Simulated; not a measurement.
**Geometry relaxation of HfO₂ (part 2 of 2)**

HfO₂ (P4₂/mnm, 6 atoms in the cell); DFT PBE, scalar-relativistic, plane waves, PAW, no spin polarisation; cutoff 420 eV, 6×6×8 k-mesh, Gaussian smearing of 0.02 eV. The structure comes from a database or a generator, so it may or may not be a known phase.

## Output, continued
```
--- Forces (eV/Å), atoms counted from 1 ---
  atom   1  Hf     0.00000000     0.00000000    -0.00000000
  atom   2  Hf     0.00000000     0.00000000     0.00000000
  atom   3  O     -0.00079571     0.00079571     0.00000000
  atom   4  O      0.00079571     0.00079571    -0.00000000
  atom   5  O     -0.00079571    -0.00079571     0.00000000
  atom   6  O      0.00079571    -0.00079571    -0.00000000
  max |Σ_I F_I| component: 6.51e-18 eV/Å
--- Stress (GPa, compression-positive) ---
        0.019561      -0.000000       0.000000
       -0.000000       0.019561       0.000000
        0.000000       0.000000      -0.005007
  P = ⅓ Tr σ = 0.0114 GPa (0.114 kbar)
--- Band table (eV; the first three rows and the last of 50) ---
  k-point 0: bands = ["-48.4701", "-48.4620", "-17.3926", "-17.3926", "-17.1332", "-17.1332", "-17.0183", "-16.9659", "-5.4936", "-4.7411", "-3.7444", "-3.7444", "1.6459", "1.6459", "1.6535", "1.6798", "1.6798", "1.6834", "1.6845", "1.6845", "1.7075", "1.7135", "1.7308", "1.7342", "1.8151", "1.8151", "6.6519", "7.1736", "7.8978", "8.6135", "8.6135", "10.2530", "10.2530", "10.4816", "11.3807", "11.6292", "11.6292", "12.0376", "15.9397", "16.1304", "17.1732", "17.5312", "17.5312", "18.0742", "19.7028", "20.0908"]
  k-point 1: bands = ["-48.4671", "-48.4596", "-17.3692", "-17.3692", "-17.1314", "-17.1314", "-17.1026", "-17.0561", "-5.3235", "-4.6207", "-3.8397", "-3.8397", "1.6499", "1.6499", "1.6588", "1.6823", "1.6823", "1.6842", "1.6847", "1.6847", "1.7051", "1.7101", "1.7256", "1.7289", "1.8021", "1.8021", "6.8996", "7.3593", "8.0550", "8.5899", "8.5899", "10.0491", "10.4386", "10.4386", "10.8447", "11.4363", "11.4363", "11.9437", "16.2496", "16.5921", "17.0637", "17.4818", "17.4818", "18.4528", "19.4938", "20.3705"]
  k-point 2: bands = ["-48.4598", "-48.4540", "-17.3088", "-17.3088", "-17.2989", "-17.2664", "-17.1304", "-17.1304", "-4.9025", "-4.3495", "-4.0661", "-4.0661", "1.6607", "1.6607", "1.6764", "1.6812", "1.6843", "1.6843", "1.6893", "1.6893", "1.6993", "1.7021", "1.7066", "1.7331", "1.7725", "1.7725", "7.5470", "7.8034", "8.5115", "8.6385", "8.6385", "9.1717", "9.8349", "10.7483", "10.7483", "10.9610", "10.9610", "11.6002", "16.8628", "16.9162", "17.4269", "17.5589", "17.5589", "18.9380", "19.4610", "21.0306"]
  k-point 49: bands = ["-48.4477", "-48.4477", "-17.5533", "-17.5533", "-17.1836", "-17.1836", "-17.1731", "-17.1731", "-4.4311", "-4.4311", "-4.0723", "-4.0723", "1.6774", "1.6774", "1.6833", "1.6833", "1.6860", "1.6860", "1.6931", "1.6931", "1.6941", "1.6941", "1.7293", "1.7293", "1.7399", "1.7399", "8.0271", "8.0271", "8.1849", "8.1849", "9.0318", "9.0318", "10.0364", "10.0364", "11.0243", "11.0243", "11.5560", "11.5560", "17.0817", "17.0817", "17.7576", "17.7576", "18.3548", "18.3548", "21.1688", "21.1688"]
--- Relaxed structure (4 steps of the walk, 4 accepted, 1 SCFs on fresh bases) ---
  F+E_penalty+E_count = -33723.20636676 eV   max|allowed force component| = 7.957e-4 eV/Å   (the final SCF, on the basis selected at the relaxed cell)
  cell:  # Å, volume = 77.1151 Å³
    - [4.880362699690068, -1.4658641300420737e-34, -7.174111507029443e-34]
    - [-3.621546674221594e-35, 4.880362699690068, -1.7245460353436162e-34]
    - [-4.3981819141014645e-34, -1.1453598734639229e-34, 3.237688566371509]
  atoms:
    - { symbol: Hf, position: [1.3896204741072402e-21, -4.632068247024017e-21, 2.312511678428266e-35] }
    - { symbol: Hf, position: [0.49999999999999994, 0.49999999999999994, 0.4999999999999999] }
    - { symbol: O, position: [0.19481521783043093, 0.8051847821695688, 0.4999999999999999] }
    - { symbol: O, position: [0.305184782169569, 0.305184782169569, -2.968381186440017e-35] }
    - { symbol: O, position: [0.6948152178304311, 0.6948152178304311, 1.8633481387688655e-35] }
    - { symbol: O, position: [0.8051847821695688, 0.19481521783043093, 0.4999999999999999] }
```

## Trajectory as extended XYZ (Å, eV, eV/Å), 5 frames, from step=1 to step=5
```
6
Lattice="4.8763 0.0000 0.0000 0.0000 4.8763 0.0000 0.0000 0.0000 3.2386" Properties=species:S:1:pos:R:3:forces:R:3 step=1 energy=-33723.20621 pressure_GPa=0.25
Hf    0.0000    0.0000    0.0000    0.0000   0.0000   0.0000
Hf    2.4382    2.4382    1.6193    0.0000   0.0000   0.0000
O     0.9502    3.9261    1.6193   -0.0066   0.0066   0.0000
O     1.4879    1.4879    0.0000    0.0066   0.0066   0.0000
O     3.3884    3.3884    0.0000   -0.0066  -0.0066   0.0000
O     3.9261    0.9502    1.6193    0.0066  -0.0066   0.0000
6
Lattice="4.8817 0.0000 0.0000 0.0000 4.8817 0.0000 0.0000 0.0000 3.2368" Properties=species:S:1:pos:R:3:forces:R:3 step=2 energy=-33723.20577 pressure_GPa=-0.05
Hf    0.0000    0.0000    0.0000    0.0000   0.0000   0.0000
Hf    2.4408    2.4408    1.6184    0.0000   0.0000   0.0000
O     0.9516    3.9301    1.6184   -0.0114   0.0114   0.0000
O     1.4892    1.4892    0.0000    0.0114   0.0114   0.0000
O     3.3924    3.3924    0.0000   -0.0114  -0.0114   0.0000
O     3.9301    0.9516    1.6184    0.0114  -0.0114   0.0000
6
Lattice="4.8804 0.0000 0.0000 0.0000 4.8804 0.0000 0.0000 0.0000 3.2379" Properties=species:S:1:pos:R:3:forces:R:3 step=3 energy=-33723.20587 pressure_GPa=-0.02
Hf    0.0000    0.0000    0.0000    0.0000   0.0000   0.0000
Hf    2.4402    2.4402    1.6189    0.0000   0.0000   0.0000
O     0.9509    3.9295    1.6189   -0.0035   0.0035   0.0000
O     1.4893    1.4893    0.0000    0.0035   0.0035   0.0000
O     3.3911    3.3911    0.0000   -0.0035  -0.0035   0.0000
O     3.9295    0.9509    1.6189    0.0035  -0.0035   0.0000
6
Lattice="4.8804 0.0000 0.0000 0.0000 4.8804 0.0000 0.0000 0.0000 3.2377" Properties=species:S:1:pos:R:3:forces:R:3 step=4 energy=-33723.20589 pressure_GPa=0.00
Hf    0.0000    0.0000    0.0000    0.0000   0.0000   0.0000
Hf    2.4402    2.4402    1.6188    0.0000   0.0000   0.0000
O     0.9508    3.9296    1.6188   -0.0008   0.0008   0.0000
O     1.4894    1.4894    0.0000    0.0008   0.0008   0.0000
O     3.3910    3.3910    0.0000   -0.0008  -0.0008   0.0000
O     3.9296    0.9508    1.6188    0.0008  -0.0008   0.0000
6
Lattice="4.8804 0.0000 0.0000 0.0000 4.8804 0.0000 0.0000 0.0000 3.2377" Properties=species:S:1:pos:R:3:forces:R:3 step=5 energy=-33723.20637 pressure_GPa=0.01
Hf    0.0000    0.0000    0.0000    0.0000   0.0000   0.0000
Hf    2.4402    2.4402    1.6188    0.0000   0.0000   0.0000
O     0.9508    3.9296    1.6188   -0.0008   0.0008   0.0000
O     1.4894    1.4894    0.0000    0.0008   0.0008   0.0000
O     3.3910    3.3910    0.0000   -0.0008  -0.0008   0.0000
O     3.9296    0.9508    1.6188    0.0008  -0.0008   0.0000
```

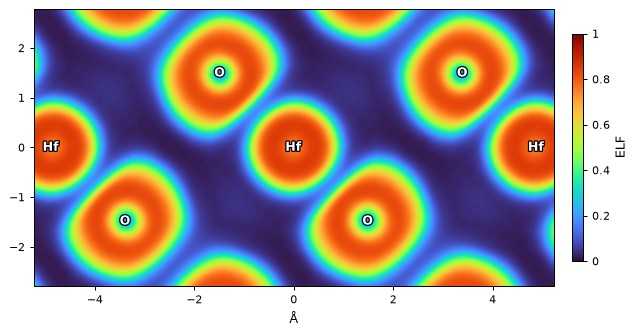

Fig. 1: Electron localisation function on the (001) plane of the conventional cell. Hf–O (2.11 Å): the ELF peaks at about 0.85 in the valence shell of O, 0.6 Å from its nucleus, and drops to about 0.20 between the two atoms. The strong features right at Hf lie inside the PAW spheres (semicore, d or f shells) and say nothing about bonding. The fields are those of the smooth PAW valence density.

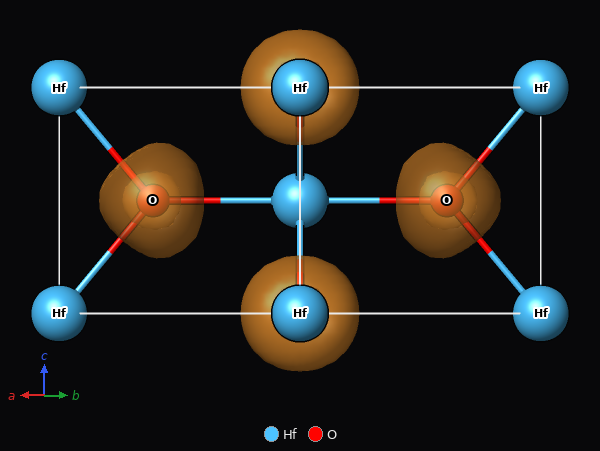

Fig. 2: Isosurface of the ELF at 0.75 (orange), seen along [110]. Only the valence region is drawn (cores and ρ < 0.01 e/Å³ removed). Sticks mark near contacts. The outline is the cell set on symmetry axes. Profiles from the grid: Hf–O (2.10 Å): the ELF peaks at about 0.80 in the valence shell of O, 0.6 Å from its nucleus, and drops to about 0.20 between the two atoms.

This output came from the following input.

## Input file
```yaml
crystal:
  lattice:
    - [4.8763412056, 0.0, 0.0]
    - [0.0, 4.8763412056, 0.0]
    - [0.0, 0.0, 3.2386294316]
  atoms:
    - { symbol: Hf, position: [0.0, 0.0, 0.0] }
    - { symbol: Hf, position: [0.5, 0.5, 0.5] }
    - { symbol: O, position: [0.1948637412, 0.8051362588, 0.5] }
    - { symbol: O, position: [0.3051362588, 0.3051362588, 0.0] }
    - { symbol: O, position: [0.6948637412, 0.6948637412, 0.0] }
    - { symbol: O, position: [0.8051362588, 0.1948637412, 0.5] }
basis:
  ecutwfc: 420
kpoints:
  mp_grid: { grid: [6, 6, 8] }
hamiltonian:
  xc: pbe
scf:
  occupations: { method: gaussian, width: 0.02 }
output:
  forces: true
  stress: true
  eigenvalues: true
  write_density: true
  write_potential: true
  elf: true
  volumetric_format: npy
relax:
  adjacent_minimum: "off"
  f_tol: 0.01
  max_steps: 80
  cell: { stress_tol: 0.05 }
```

Launched with:
```bash
dft run input.yaml --threads 1 --pin off --max-ram 2560MiB --backend cpu --events-out ev --progress --plain --runs-dir out
```

## Results in brief

| quantity | value |
| --- | --- |
| outcome | converged |
| space group (tolerance 0.01 Å) | P4₂/mnm (136) |
| electrons treated | 76 |
| free energy | −33723.2064 eV |
| Fermi energy | 13.989 eV |
| gap on the k-point mesh | 3.90 eV |
| pressure | 0.01 GPa |
| final volume | 77.12 Å³ |
| largest force (length of the vector) at the end | 0.001 eV/Å |
| final cell | a = 4.880 Å, b = 4.880 Å, c = 3.238 Å, α = 90.00°, β = 90.00°, γ = 90.00° |
| hardware | 1 thread of Intel Xeon @ 2.50GHz (Skylake/Cascade Lake), 189 GiB of memory available, shared host |
| wall time | 2.8 min (CPU time 94 s; the host was busy) |
| peak memory | 0.46 GiB |

## Remarks

Spin–orbit coupling is left out, which matters for Hf.
